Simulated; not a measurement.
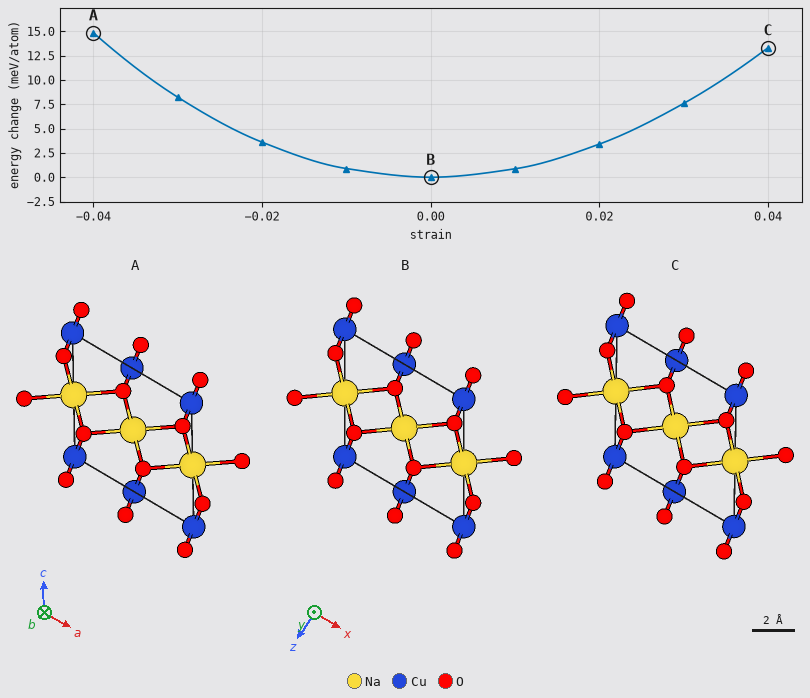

A scan of a crystal of NaCuO2 (C2/m): the cell is strained along z alone, with the atoms kept at their fractional coordinates. x, y and z are the Cartesian axes of the input. The lettered frames are marked on the plot. The picture is a ball-and-stick view of the conventional cell (2 times the calculation's cell), seen along the b axis. Lengths and directions refer to the drawn axes.

Theory: DFT PBE+U, scalar-relativistic, plane waves, PAW. Settings: plane-wave cutoff 420 eV; k-point mesh 12 × 12 × 6; occupations gaussian; smearing width 0.05 eV; U Cu 4.0 eV; no spin polarisation. Energies (free energies at the smearing named) are counted from the relaxed crystal.

> Describe the profile.

The lowest computed point lies at the strain 0.00 (0.0 meV/atom). At the ends of the scan the energy is 14.9 meV/atom (−0.04) and 13.3 meV/atom (0.04). The curvature at zero strain, (1/V) d²E/dε², is about 230 GPa; it is C₃₃ with clamped ions. The distortion keeps the space group C2/m. At the strain −0.04 the cell of the drawing goes c 6.130 → 5.954 Å, β 120.4° → 121.6°.

The computed points:

| strain | energy change (meV/atom) |
| --- | --- |
| −0.040 | 14.9 |
| −0.030 | 8.2 |
| −0.020 | 3.6 |
| −0.010 | 0.9 |
| 0.000 | 0.0 |
| 0.010 | 0.9 |
| 0.020 | 3.4 |
| 0.030 | 7.6 |
| 0.040 | 13.3 |

Timing: 9 of the runs behind this (PBE+U single point; inputs of 4 atoms) took 27 to 35 s of wall time each (median 31 s), on one thread of Arm Neoverse V1. Launch command: `dft run input.yaml --threads 1 --pin off --max-ram 2560MiB --backend cpu --events-out ev --progress --plain --runs-dir out`. The hosts were shared with other jobs. The program was a development build.
